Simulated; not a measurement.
Ni₇Ge₄

The calculation's input:

```
crystal:
  lattice:
    - [-1.9537826103, 4.9523580446, 3.3899377028]
    - [1.9537826103, -4.9523580446, 3.3899377028]
    - [1.9537826103, 4.9523580446, -3.3899377028]
  atoms:
    - { symbol: Ni, position: [0.616458484, 0.994052081, 0.6224064031] }
    - { symbol: Ni, position: [0.1273390173, 0.002629498, 0.1247095193] }
    - { symbol: Ni, position: [0.3716456779, 0.994052081, 0.3775935969] }
    - { symbol: Ni, position: [0.8779199786, 0.002629498, 0.8752904807] }
    - { symbol: Ni, position: [0.665545823, 0.665545823, 0.0] }
    - { symbol: Ni, position: [0.0873984503, 0.3328802259, 0.7545182244] }
    - { symbol: Ni, position: [0.5783620016, 0.3328802259, 0.2454817756] }
    - { symbol: Ge, position: [0.9165939872, 0.6661162091, 0.2504777781] }
    - { symbol: Ge, position: [0.415638431, 0.6661162091, 0.7495222219] }
    - { symbol: Ge, position: [0.3163969387, 0.3163969387, 0.0] }
    - { symbol: Ge, position: [0.8609412103, 0.3609412103, 0.5] }
basis:
  ecutwfc: 420
kpoints:
  mp_grid: { grid: [10, 10, 10] }
  band_path:
    path:
      - [[0.0, 0.0, 0.0], [0.5, -0.5, 0.5], [0.28891064, -0.28891064, 0.71108936]]
      - [[-0.28891064, 0.28891064, 0.28891064], [0.0, 0.0, 0.0], [0.36713842, 0.36713842, -0.36713842]]
      - [[0.63286158, -0.36713842, 0.36713842], [0.5, -0.5, 0.5]]
      - [[0.0, 0.0, 0.0], [0.0, 0.5, 0.0], [0.25, 0.25, 0.25], [0.5, 0.0, 0.0], [0.0, 0.0, 0.0], [0.0, 0.0, 0.5], [0.25, 0.25, 0.25]]
    npoints: 10
hamiltonian:
  xc: pbesol
scf:
  occupations: { method: gaussian, width: 0.1 }
  n_extra_bands: 27
output:
  forces: true
  stress: true
  eigenvalues: true
  populations: true
  dos: { projected: true, de: 0.02, nscf_kmesh: { grid: [15, 15, 15] } }
  bader: false
  write_density: true
  write_potential: true
  elf: true
  volumetric_format: npy
```

Command:

```sh
dft run input.yaml --threads 2 --pin off --max-ram 5120MiB --backend cpu --events-out ev --progress --plain --runs-dir out
```

Below, planes, directions and counts refer to the conventional cell (a = 3.91 Å, b = 9.90 Å, c = 6.78 Å, α = 90.00°, β = 90.00°, γ = 90.00°).

Space group Imm2; a cell that goes back to a database of computed crystals (as listed there, or changed since), not necessarily the ambient phase; computed without spin polarisation.

Method: DFT PBEsol, scalar-relativistic, plane waves, PAW.

### What will maps of the valence pseudo-density and electron localisation function show?

Ni–Ge (2.26 Å): the density is about 0.54 e/Å³ at the midpoint; the ELF is about 0.40 at the midpoint.

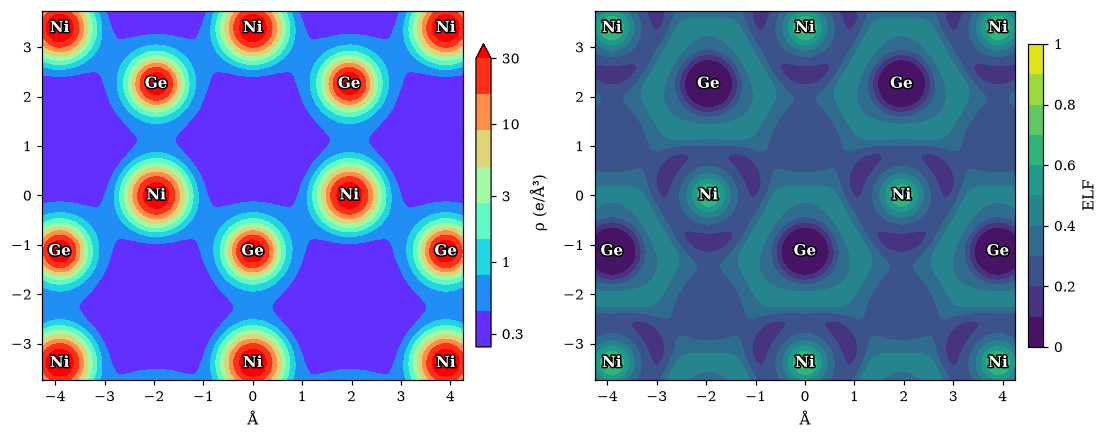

Computed valence pseudo-density and electron localisation function on the (010) plane of the conventional cell, in this order. 

Timing: the PBEsol single point behind this (11 atoms in its input) took 9.1 min on 2 threads of virtual AMD Turin (Zen 5), with a peak memory of 4.1 GiB. The host was shared with other jobs. The program was a development build.
